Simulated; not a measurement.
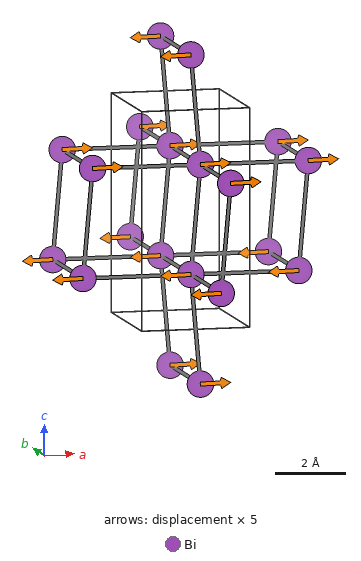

This is a relaxation of crystalline Bi (set up in P2/m). The starting structure is drawn; orange arrows show the displacements (the part carried along by the change of the cell is left out), magnified 5 times.

Style: ball-and-stick. Shown: the cell of the calculation, slightly off an axis.

The calculation used an electronic-structure code, DFT PBEsol, scalar-relativistic, plane waves, PAW.

The input:
```yaml
crystal:
  lattice:
    - [3.238376246, 0.0, 0.0]
    - [0.0, 3.22164332, 0.0]
    - [-0.0804548793, 0.0, 6.4438887882]
  atoms:
    - { symbol: Bi, position: [0.45575275, 0.0, 0.25042211] }
    - { symbol: Bi, position: [0.54424725, 0.0, 0.74957789] }
basis:
  ecutwfc: 420
kpoints:
  mp_grid: { grid: [14, 14, 8] }
hamiltonian:
  xc: pbesol
scf:
  occupations: { method: gaussian, width: 0.1 }
output:
  forces: true
  stress: true
  eigenvalues: true
relax:
  adjacent_minimum: "off"
  f_tol: 0.005
  max_steps: 80
  cell: { stress_tol: 0.05 }
```

Q: Describe the change and its energy.

A: Over 6 accepted moves (8 points after the start) the energy falls by 1.9 meV per atom. The largest force component goes from 0.0081 to 0.00051 eV/Å. The pressure goes from −0.41 to −0.01 GPa. The line search rejected the trial step at point 4 of the run, counted from 0. At 1 point the geometry stayed and the basis and grid were re-selected for the new cell (energy shift of 0.1 meV per atom at most each time). The largest moves relative to the cell, 0.19 Å, are those of Bi1 and Bi2. Bi1 goes along −a. The drawn cell changes as follows: a 3.238 → 3.248 Å (+0.3 %), b 3.222 → 3.230 Å (+0.3 %), c 6.444 → 6.310 Å (−2.1 %), β 90.7° → 90.1°; the volume changes by −1.5 %. Near-neighbour distances that change, for instance: Bi1–Bi2 3.244 → 3.225 Å, Bi1–Bi1 3.238 → 3.248 Å, Bi1–Bi1 (another image) 3.222 → 3.230 Å, Bi1–Bi2 (another image) 3.226 → 3.222 Å. Among the angles between lasting bonds that change: Bi2–Bi1–Bi2 169.8° → 156.4°, Bi1–Bi1–Bi2 85.6° → 78.3°, Bi1–Bi1–Bi2 94.4° → 101.7°. The space group, which depends on the tolerance, stays P2/m (No. 10).

A run of the PBEsol cell relaxation behind this (2 atoms in its input) took 2.7 min on one thread (processor not recorded). The program was a development build.
